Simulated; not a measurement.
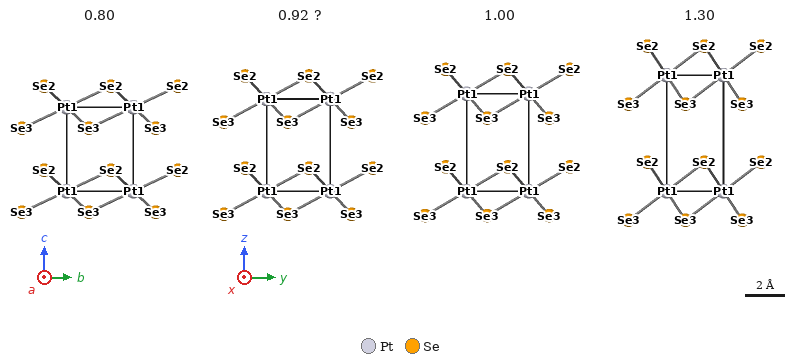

Energy scan for solid PtSe₂ (P-3m1), in which the ratio of the cell's length along z to its lengths across, counted as 1 for the reference, is changed at fixed volume (a c/a path), with the atoms kept at their fractional coordinates. x, y and z are the Cartesian axes of the input. Style: ball-and-stick. Shown: the cell of the calculation, along the a axis.

These are results of DFT r2SCAN, scalar-relativistic, plane waves, PAW, not measurements. (plane-wave cutoff 500 eV; k-point mesh 18 × 18 × 10; occupations gaussian; smearing width 0.15 eV; no spin polarisation). Energies (free energies at the smearing named) are counted from the cell as listed in its source, which wasn't relaxed.

```tsv
axial ratio over its reference value	E − E(ref) (meV/atom)
0.80	129.8
0.85	69.5
0.92	?
0.96	4.4
1.00	0.0
1.05	6.0
1.10	23.0
1.20	84.0
1.30	174.3
```

Fill in the missing row.

A straight line between the two neighbours gives 28.1 meV/atom. A cubic through the four nearest rows (0.80, 0.85, 0.96, 1.00) gives, with Lagrange weights, (−0.1400)(129.8) + (0.4655)(69.5) + (0.9545)(4.4) + (−0.2800)(0.0) = 18.4 meV/atom. The calculation gives 18.4 meV/atom, so the cubic is right to the digits shown and the straight line 9.7 meV/atom too high, as the curve bends upwards here.

The whole profile:

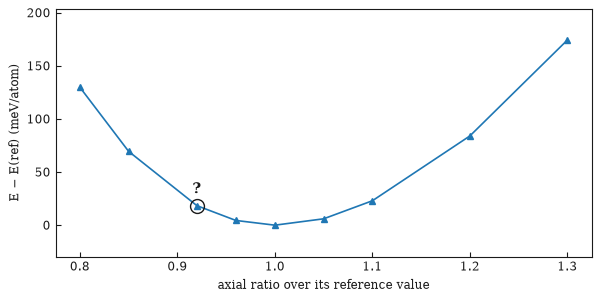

Limits of the set-up: without a dispersion correction the spacing of layers or molecules that only dispersion holds together is unreliable.

Run times: 8 of the runs behind this (r2SCAN single point; inputs of 3 atoms) took 44 to 56 s of wall time each (median 47 s), on one thread of Intel Xeon at 2.7 GHz. Launch command: `dft run input.yaml --threads 1 --pin off --max-ram 2560MiB --backend cpu --events-out ev --progress --plain --runs-dir out`. The hosts were shared, so the times are rough. The program was a development build.
